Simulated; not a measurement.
# Geometry relaxation, with input and output: Ti₃Si (part 1 of 2)

- system: Ti₃Si (P6₃/mmc, 8 atoms in the cell)
- method: DFT LDA, scalar-relativistic, plane waves, PAW, no spin polarisation

The structure derives from a Materials Project entry. Figures and captions count atoms from 1; the log counts them from 0 in places.

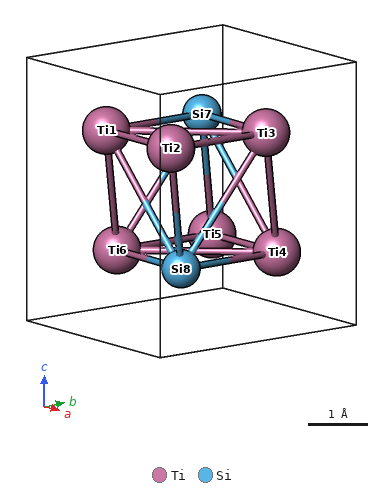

*The structure as given in the input (ball-and-stick view of the cell of the calculation, seen slightly off an axis; atoms are numbered from 1 in the order of the input). An atom can appear more than once, as a periodic image.*

Near neighbours in the periodic cell (some may lie outside the picture): Ti has 4 Si at 2.75 to 2.82 Å and 8 Ti at 2.73 to 2.90 Å; Si has 12 Ti at 2.75 to 2.82 Å.

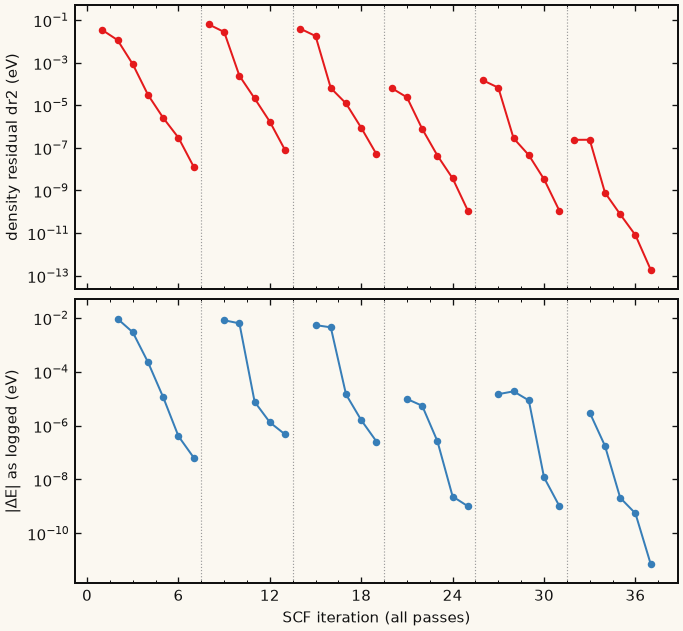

*Convergence of the self-consistent field: density residual dr2 and size of the energy change against the SCF iteration. The dotted lines part the SCF passes of the relaxation: geometry steps, rejected trials and re-solves on a re-selected basis.*

The 6 passes take 6 to 7 iterations each, 37 in all.

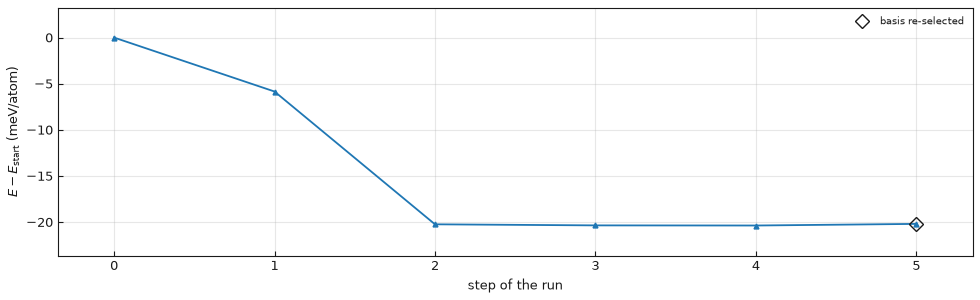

*Progress of the relaxation, step by step (the first geometry is step 0 here and step 1 in the log).*

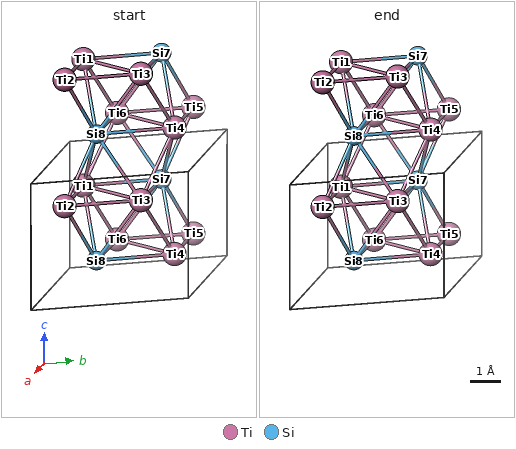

*Before (left) and after (right) the relaxation, at one scale (ball-and-stick view of the cell of the calculation, repeated 1 × 1 × 2, seen slightly off an axis).*

The energy falls by 20.4 meV per atom in 4 geometry steps. Largest force component: 0.006 eV/Å at the start, 0.00052 eV/Å at the end. Pressure: −7.48 GPa at the start and −0.02 GPa at the end. No atom moves by more than 0.005 Å relative to the cell. The volume changes by −5.3 %, with a = b 5.631 → 5.520 Å (−2.0 %), c 4.505 → 4.438 Å (−1.5 %). Among the contacts that change: Ti1–Ti2 2.902 → 2.842 Å, Ti1–Si7 2.816 → 2.760 Å, Ti1–Ti5 2.808 → 2.760 Å, Ti1–Si8 2.749 → 2.705 Å. The space group stays P6_3/mmc (No. 194). A last SCF at the same geometry on a re-selected plane-wave basis shifts the energy by +0.2 meV per atom. (Atoms are counted from 1 in the order of the input.)

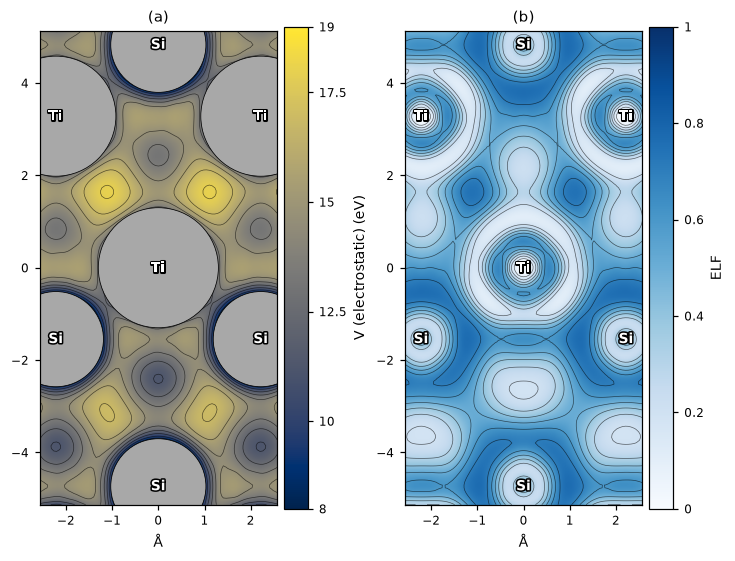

*(a) electrostatic potential energy of an electron; (b) electron localisation function on the (110) plane of the conventional cell. Grey discs, where drawn, cover atomic cores.*

Ti–Si (2.70 Å): the ELF is about 0.35 at the midpoint.The strong features right at Ti lie inside the PAW spheres (semicore, d or f shells) and say nothing about bonding. Outside the cores the potential energy rises away from the atoms and is highest about 2.0 Å from the nearest atoms; outside the discs it spans about 9 eV, and its zero is arbitrary. The plotted fields are those of the smooth pseudo-waves, so they aren't physical inside the PAW spheres.

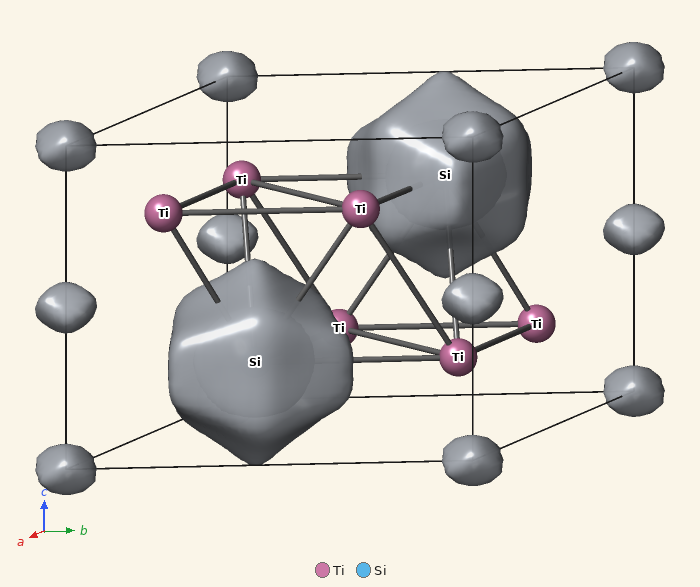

*Isosurface of the ELF at 0.65 (grey), seen slightly off an axis. Core shells and regions of very low density are left out. Sticks mark near contacts. The outline is the cell set on symmetry axes.*

Values along some short contacts: Ti–Ti (2.68 Å): the ELF is about 0.25 at the midpoint (no shared electron pair). Ti–Si (2.70 Å): the ELF is about 0.35 at the midpoint.

The input and output of the run follow.

## Input file
```yaml
crystal:
  lattice:
    - [5.6313135898, 0.0, 0.0]
    - [-2.8156567949, 4.8768606255, 0.0]
    - [0.0, 0.0, 4.50545247]
  atoms:
    - { symbol: Ti, position: [0.34359996, 0.17179998, 0.75] }
    - { symbol: Ti, position: [0.82820002, 0.17179998, 0.75] }
    - { symbol: Ti, position: [0.82820002, 0.65640004, 0.75] }
    - { symbol: Ti, position: [0.65640004, 0.82820002, 0.25] }
    - { symbol: Ti, position: [0.17179998, 0.82820002, 0.25] }
    - { symbol: Ti, position: [0.17179998, 0.34359996, 0.25] }
    - { symbol: Si, position: [0.33333333, 0.66666667, 0.75] }
    - { symbol: Si, position: [0.66666667, 0.33333333, 0.25] }
basis:
  ecutwfc: 420
kpoints:
  mp_grid: { grid: [6, 6, 8] }
hamiltonian:
  xc: lda
scf:
  occupations: { method: gaussian, width: 0.1 }
output:
  forces: true
  stress: true
  eigenvalues: true
  write_density: true
  write_potential: true
  elf: true
  volumetric_format: npy
relax:
  adjacent_minimum: "off"
  f_tol: 0.005
  max_steps: 80
  cell: { stress_tol: 0.05 }
```

Run as:
```bash
dft run input.yaml --threads 4 --pin off --max-ram 12288MiB --backend cpu --events-out ev --progress --plain --runs-dir out
```

## The program's output
```
Engine: dft, x86_64-unknown-linux-gnu
Pseudopotentials: kind: paw
Pseudopotential: Ti, paw, valence charge 12, recommended cutoff 420 eV (normal), Ti.paw
Pseudopotential: Si, paw, valence charge 4, recommended cutoff 420 eV (normal), Si.paw
Functional definition: SPW92
  exchange = slater_x
  correlation = pw_c
Crystal: 8 atoms, lattice volume = 123.734 Å³
Basis set: ecut = 420 eV, 2415 PW (Γ)
Bands: 48, of which v1, the nominal top of the filled ones, is band 40 counted from 1 (39 counted from 0)
Symmetry: 24 space group operations
Space group: P63/mmc (ITA 194), of the structure as read, at distance tolerance 5.0e-5 Å
k-points: 35 of 288
Non-local potential: Ti, projectors of the file, l = 0: 3, l = 1: 2, l = 2: 3, l = 3: 1
Non-local potential: Si, projectors of the file, l = 0: 2, l = 1: 2, l = 2: 2
PAW form: soft (Blöchl's): semilocal exchange-correlation on the pseudo side does not see the compensation charge
PAW frozen core: Ti, regenerated for the run's functional, and the local potential with it (the file was generated under x = pbe(κ = 0.804, μ = 0.2195149727645171), c = pbe(β = 0.06672455060314922))
PAW frozen core: Si, regenerated for the run's functional, and the local potential with it (the file was generated under x = pbe(κ = 0.804, μ = 0.2195149727645171), c = pbe(β = 0.06672455060314922))
PAW one-centre angular grid: Ti, 590 points (default); XC on 64 Gauss nodes
PAW one-centre angular grid: Si, 110 points (default); XC on 64 Gauss nodes
Initial density: superposition of atomic densities (neutral atoms: chi_scale 0, normalization atom), corrected by the library's trained network
Initial wavefunctions: pseudopotential atomic-orbital guess
Functional: x = slater, c = lda
SCF iter   1: F=—  HF=-15923.225083 eV  |F-HF|=—  |Δ(HF+E_count)|=         —  Δρ=6.71e-3  dr2=3.40e-2  ethr=1.77e-3  ⟨swp⟩=6.3  Hψ=6693  notcnv=0
preconditioner: auto → Kerker (q_TF=auto, 2.537 Å⁻¹)  [metal: Δε(μ)=0.014 eV  Ē_g=3.653 eV  σ=0.100 eV  W_gap=0.08  n_scr=26 (ndim 8)  ℏωp=18.9 eV  f_vac=0.000  D(μ)=7.07/eV (n_scr^D=70)]
SCF iter   2: F=—  HF=-15923.215826 eV  |F-HF|=—  |Δ(HF+E_count)|=   9.26e-3  Δρ=3.53e-3  dr2=1.15e-2  ethr=4.25e-5  ⟨swp⟩=2.5  Hψ=2639  notcnv=0
SCF iter   3: F=—  HF=-15923.212892 eV  |F-HF|=—  |Δ(HF+E_count)|=   2.93e-3  Δρ=6.50e-4  dr2=8.46e-4  ethr=1.44e-5  ⟨swp⟩=2.0  Hψ=2097  notcnv=0
SCF iter   4: F=—  HF=-15923.212665 eV  |F-HF|=—  |Δ(HF+E_count)|=   2.26e-4  Δρ=1.46e-4  dr2=3.08e-5  ethr=1.06e-6  ⟨swp⟩=2.0  Hψ=2191  notcnv=0
SCF iter   5: F=—  HF=-15923.212654 eV  |F-HF|=—  |Δ(HF+E_count)|=   1.12e-5  Δρ=4.59e-5  dr2=2.55e-6  ethr=3.86e-8  ⟨swp⟩=2.9  Hψ=3219  notcnv=0  defer=2
SCF iter   6: F=—  HF=-15923.212654 eV  |F-HF|=—  |Δ(HF+E_count)|=   4.02e-7  Δρ=1.51e-5  dr2=2.99e-7  ethr=3.19e-9  ⟨swp⟩=2.9  Hψ=3258  notcnv=0  defer=2
SCF iter   7: F=-15923.212654 eV  HF=-15923.212654 eV  |F-HF|=8.89e-9  |Δ(HF+E_count)|=   6.47e-8  Δρ=3.24e-6  dr2=1.30e-8  ethr=1.25e-10  ⟨swp⟩=12.5  Hψ=10599  notcnv=0
SCF 1 converged in 7 iterations: F = -15923.212654 eV  dr2 = 1.30e-8
  greatest PAW one-centre occupation: 0.999 electrons in one spin orbital (limit 2), on the Ti atom at site 5 (counted from 0), in its partial waves of l = 0
relax step   1: F+E_penalty+E_count = -15923.21265369 eV  Δ(F+E_penalty+E_count) = +0.000e0 eV  max|allowed force component| = 6.006e-3 eV/Å  Δτ_max = 0.0000 Å  P = -7.480 GPa  Ω = 123.734 Å³  (7 SCF iters, dr2 threshold 1.00e-7 eV, accepted)
Crystal: 8 atoms, lattice volume = 112.257 Å³
Basis set: ecut = 420 eV, 2193 PW (Γ)
Initial density: handed on by an earlier stage of this run
Initial wavefunctions: those handed on with the density
iter 1 solved again at ethr=7.75e-5 eV; its pass at ethr=3.10e-3 eV (dr2=6.20e-2 eV) is discarded
SCF iter   1: F=—  HF=-15923.273878 eV  |F-HF|=—  |Δ(HF+E_count)|=         —  Δρ=4.99e-3  dr2=6.19e-2  ethr=7.75e-5  ⟨swp⟩=1.2  Hψ=7970  notcnv=0
preconditioner: auto → Kerker (q_TF=auto, 2.579 Å⁻¹)  [metal: Δε(μ)=0.014 eV  Ē_g=3.884 eV  σ=0.100 eV  W_gap=0.08  n_scr=26 (ndim 8)  ℏωp=19.8 eV  f_vac=0.000  D(μ)=6.95/eV (n_scr^D=70)]
SCF iter   2: F=—  HF=-15923.265712 eV  |F-HF|=—  |Δ(HF+E_count)|=   8.17e-3  Δρ=3.00e-3  dr2=2.75e-2  ethr=7.74e-5  ⟨swp⟩=1.8  Hψ=1730  notcnv=0
SCF iter   3: F=—  HF=-15923.259441 eV  |F-HF|=—  |Δ(HF+E_count)|=   6.27e-3  Δρ=3.82e-4  dr2=2.43e-4  ethr=3.44e-5  ⟨swp⟩=2.0  Hψ=2235  notcnv=0
SCF iter   4: F=—  HF=-15923.259433 eV  |F-HF|=—  |Δ(HF+E_count)|=   7.63e-6  Δρ=1.38e-4  dr2=2.10e-5  ethr=3.04e-7  ⟨swp⟩=2.0  Hψ=2360  notcnv=0
SCF iter   5: F=—  HF=-15923.259434 eV  |F-HF|=—  |Δ(HF+E_count)|=   1.32e-6  Δρ=3.67e-5  dr2=1.69e-6  ethr=2.63e-8  ⟨swp⟩=2.0  Hψ=2176  notcnv=0
SCF iter   6: F=-15923.259434 eV  HF=-15923.259434 eV  |F-HF|=5.17e-8  |Δ(HF+E_count)|=   4.69e-7  Δρ=8.69e-6  dr2=7.83e-8  ethr=1.00e-9  ⟨swp⟩=10.9  Hψ=11032  notcnv=0
SCF 2 converged in 6 iterations: F = -15923.259434 eV  dr2 = 7.83e-8
relax step   2: F+E_penalty+E_count = -15923.25943375 eV  Δ(F+E_penalty+E_count) = -4.678e-2 eV  max|allowed force component| = 2.995e-1 eV/Å  Δτ_max = 0.0213 Å  P = +6.928 GPa  Ω = 112.257 Å³  energy of the carried Pulay correction = +3.453e-3 eV  (6 SCF iters, dr2 threshold 8.00e-7 eV, accepted)
Crystal: 8 atoms, lattice volume = 117.554 Å³
Basis set: ecut = 420 eV, 2301 PW (Γ)
iter 1 solved again at ethr=4.89e-5 eV; its pass at ethr=3.10e-3 eV (dr2=3.92e-2 eV) is discarded
SCF iter   1: F=—  HF=-15923.384425 eV  |F-HF|=—  |Δ(HF+E_count)|=         —  Δρ=3.44e-3  dr2=3.92e-2  ethr=4.89e-5  ⟨swp⟩=1.1  Hψ=8312  notcnv=0
preconditioner: auto → Kerker (q_TF=auto, 2.559 Å⁻¹)  [metal: Δε(μ)=0.015 eV  Ē_g=3.772 eV  σ=0.100 eV  W_gap=0.08  n_scr=26 (ndim 8)  ℏωp=19.4 eV  f_vac=0.000  D(μ)=7.23/eV (n_scr^D=70)]
SCF iter   2: F=—  HF=-15923.379012 eV  |F-HF|=—  |Δ(HF+E_count)|=   5.41e-3  Δρ=2.15e-3  dr2=1.78e-2  ethr=4.89e-5  ⟨swp⟩=1.4  Hψ=1695  notcnv=0
SCF iter   3: F=—  HF=-15923.374548 eV  |F-HF|=—  |Δ(HF+E_count)|=   4.46e-3  Δρ=3.04e-4  dr2=6.44e-5  ethr=2.22e-5  ⟨swp⟩=2.0  Hψ=2242  notcnv=0
SCF iter   4: F=—  HF=-15923.374562 eV  |F-HF|=—  |Δ(HF+E_count)|=   1.44e-5  Δρ=1.06e-4  dr2=1.22e-5  ethr=8.05e-8  ⟨swp⟩=2.3  Hψ=2771  notcnv=0
SCF iter   5: F=—  HF=-15923.374560 eV  |F-HF|=—  |Δ(HF+E_count)|=   1.59e-6  Δρ=2.52e-5  dr2=8.73e-7  ethr=1.53e-8  ⟨swp⟩=2.0  Hψ=2079  notcnv=0
SCF iter   6: F=-15923.374560 eV  HF=-15923.374560 eV  |F-HF|=3.63e-8  |Δ(HF+E_count)|=   2.56e-7  Δρ=6.73e-6  dr2=5.06e-8  ethr=1.00e-9  ⟨swp⟩=10.3  Hψ=10885  notcnv=0
SCF 3 converged in 6 iterations: F = -15923.374560 eV  dr2 = 5.06e-8
  greatest PAW one-centre occupation: 0.999 electrons in one spin orbital (limit 2), on the Ti atom at site 3 (counted from 0), in its partial waves of l = 0
relax step   3: F+E_penalty+E_count = -15923.37456007 eV  Δ(F+E_penalty+E_count) = -1.151e-1 eV  max|allowed force component| = 2.917e-2 eV/Å  Δτ_max = 0.0175 Å  P = -0.541 GPa  Ω = 117.554 Å³  energy of the carried Pulay correction = +1.819e-3 eV  (6 SCF iters, dr2 threshold 8.00e-7 eV, accepted)
Crystal: 8 atoms, lattice volume = 117.189 Å³
Basis set: ecut = 420 eV, 2277 PW (Γ)
iter 1 solved again at ethr=6.65e-8 eV; its pass at ethr=3.10e-3 eV (dr2=5.32e-5 eV) is discarded
SCF iter   1: F=—  HF=-15923.375506 eV  |F-HF|=—  |Δ(HF+E_count)|=         —  Δρ=1.67e-4  dr2=6.37e-5  ethr=6.65e-8  ⟨swp⟩=2.1  Hψ=7797  notcnv=0
preconditioner: auto → Kerker (q_TF=auto, 2.560 Å⁻¹)  [metal: Δε(μ)=0.017 eV  Ē_g=3.776 eV  σ=0.100 eV  W_gap=0.10  n_scr=26 (ndim 8)  ℏωp=19.4 eV  f_vac=0.000  D(μ)=7.18/eV (n_scr^D=70)]
SCF iter   2: F=—  HF=-15923.375496 eV  |F-HF|=—  |Δ(HF+E_count)|=   9.75e-6  Δρ=9.50e-5  dr2=2.36e-5  ethr=6.65e-8  ⟨swp⟩=2.0  Hψ=1973  notcnv=0
iter 3 did not close the SCF: its close was put off for the readings that it lacked (scf_convergence_deferred on its scf_iter line)
SCF iter   3: F=-15923.375490 eV  HF=-15923.375491 eV  |F-HF|=6.76e-7  |Δ(HF+E_count)|=   5.45e-6  Δρ=1.76e-5  dr2=7.82e-7  ethr=2.95e-8  ⟨swp⟩=2.0  Hψ=2180  notcnv=0
iter 4 did not close the SCF: its close was put off for the readings that it lacked (scf_convergence_deferred on its scf_iter line)
SCF iter   4: F=-15923.375491 eV  HF=-15923.375491 eV  |F-HF|=2.26e-8  |Δ(HF+E_count)|=   2.63e-7  Δρ=4.82e-6  dr2=4.36e-8  ethr=9.77e-10  ⟨swp⟩=2.2  Hψ=2399  notcnv=0
iter 5 did not close the SCF: its close was put off for the readings that it lacked (scf_convergence_deferred on its scf_iter line)
SCF iter   5: F=-15923.375491 eV  HF=-15923.375491 eV  |F-HF|=2.83e-9  |Δ(HF+E_count)|=   2.32e-9  Δρ=1.61e-6  dr2=3.70e-9  ethr=5.45e-11  ⟨swp⟩=2.0  Hψ=2208  notcnv=0
SCF iter   6: F=-15923.375491 eV  HF=-15923.375491 eV  |F-HF|=6.37e-11  |Δ(HF+E_count)|=   1.01e-9  Δρ=3.05e-7  dr2=1.13e-10  ethr=4.62e-12  ⟨swp⟩=4.5  Hψ=8466  notcnv=0
SCF 4 converged in 6 iterations: F = -15923.375491 eV  dr2 = 1.13e-10
relax step   4: F+E_penalty+E_count = -15923.37549057 eV  Δ(F+E_penalty+E_count) = -9.305e-4 eV  max|allowed force component| = 1.799e-2 eV/Å  Δτ_max = 0.0008 Å  P = -0.076 GPa  Ω = 117.189 Å³  energy of the carried Pulay correction = +1.929e-3 eV  (6 SCF iters, dr2 threshold 8.00e-7 eV, accepted)
```
